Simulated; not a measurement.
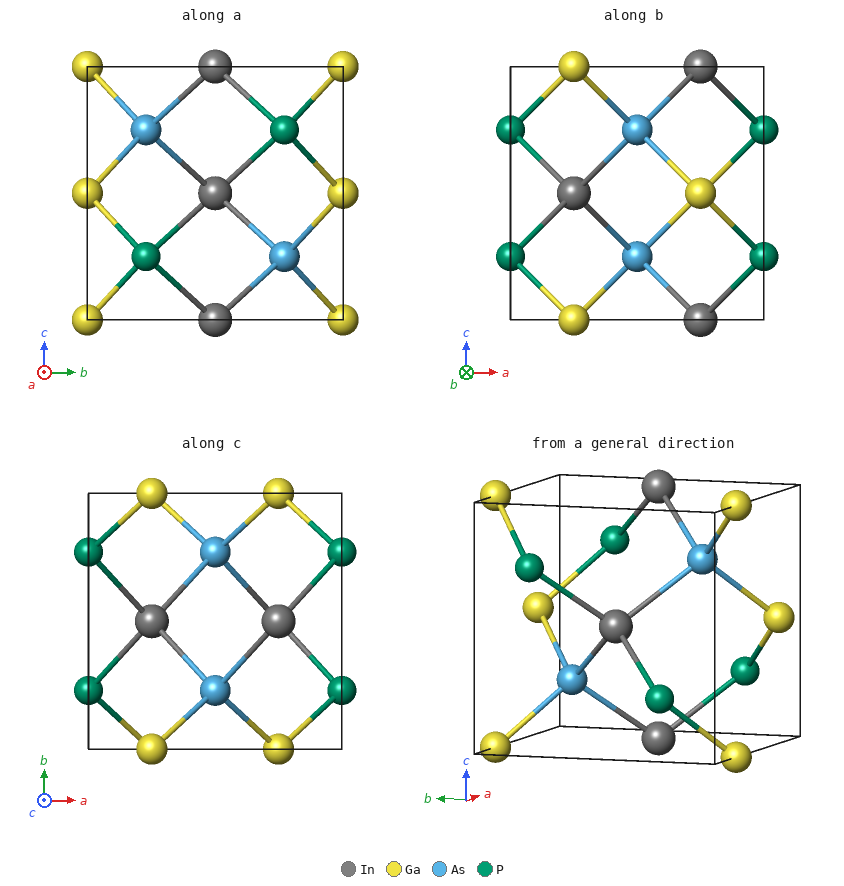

The figure gives a ball-and-stick picture of the atoms, viewed along the a axis, along the b axis, along the c axis and from a general direction. Atoms at the boundary of the conventional unit cell (the box) are drawn once for each face, edge or corner they touch.

The lattice constants are a = 5.767 Å, b = 5.820 Å, c = 5.767 Å, α = 90.00°, β = 90.00°, γ = 90.00°.

Q: What is the formula unit?

A: InGaAsP. The cell holds 2 In, 2 Ga, 2 As, 2 P, counting shared atoms by their share.

Q: What space-group symmetry does the structure have?

A: P222_1 (No. 17), with In on 2b, Ga on 2a, As on 2d and P on 2c.

Q: How many neighbours does In have, and of what kind?

A: Two As and two P in a tetrahedral arrangement (about 2.6 Å to As, 2.6 Å to P).

Q: How many neighbours does As have, and of what kind?

A: Each As has two In and two Ga in a tetrahedral arrangement (about 2.6 Å to In, 2.4 Å to Ga).

Q: What kind of network do the bonds form?

A: The bonds build a three-dimensional framework.

Provenance: a structure listed in the Materials Project, with elements exchanged, so it need not be a known form of the compound. Earlier steps of the study may have refined or changed the cell and positions. It was set up as input for a calculation with the program.

Run time: the r2SCAN cell relaxation behind this (8 atoms in its input) was stopped at its time limit after 9.3 min of wall time on one thread of Arm Neoverse V2, with a peak memory of 1.1 GiB. The command was `dft run input.yaml --threads 1 --pin off --max-ram 2560MiB --backend cpu --events-out ev --progress --plain --runs-dir out`. The host was shared with other jobs. The program was a development build.
